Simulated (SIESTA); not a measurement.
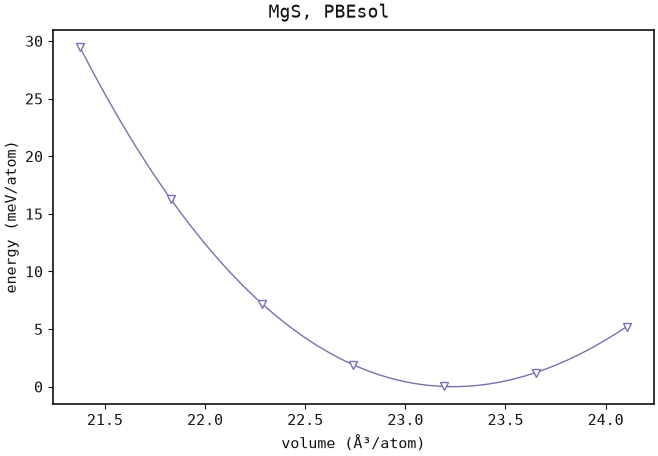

The figure shows the energy against volume for MgS, space group F-43m (No. 216).

The given structure:
```
S Mg
1.0
     0.00000    2.83312    2.83312
     2.83312    0.00000    2.83312
     2.83312    2.83312    0.00000
S Mg
1 1
Direct
  0.25000 0.25000 0.25000
  0.00000 0.00000 0.00000
```

Computed with SIESTA 5.4.2: DFT in numerical atomic orbitals with pseudopotentials, no spin polarisation; energies at scaled volumes of the given cell, shape and fractions fixed, counted from the fit's minimum, third-order Birch-Murnaghan fit. Level: PBEsol.

- k mesh: 8×8×8
- occupations: Fermi–Dirac
- smearing width: 0.05 eV
- potentials: PseudoDojo 0.4 standard, converted to PSML, two zetas on semicore shells
- program settings: basis DZP, mesh cutoff 800 Ry

This calculation gives: equilibrium volume 23.24 Å³/atom and bulk modulus 54.9 GPa.

Now S is replaced by Te on all its sites, which gives MgTe in the same structure. The second calculation uses k mesh 7×7×7. How do these quantities change?

The equilibrium volume rises from 23.24 to 33.79 Å³/atom (+45 %) and the bulk modulus falls from 54.9 to 36.9 GPa (−33 %).

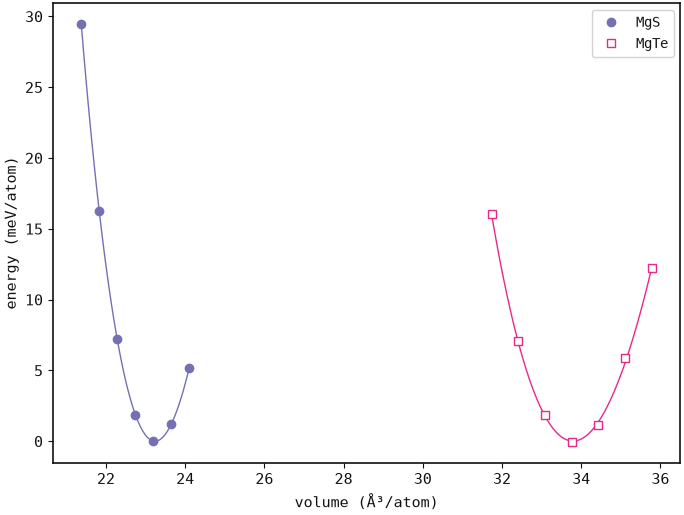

The two results together.

For both, limits of the calculation: mulliken charges mean little with such far-reaching orbitals.

V0 and the bulk modulus come from third-order Birch–Murnaghan fits.

Of two timed runs behind this (PBEsol equation of state; inputs of 2 atoms), the shorter took 1.8 min of wall time and the longer 2.5 min, on one thread of AMD EPYC 9R45 (Zen 5) or Intel Xeon Platinum 8375C (Ice Lake). The hosts were shared, so the times are rough.
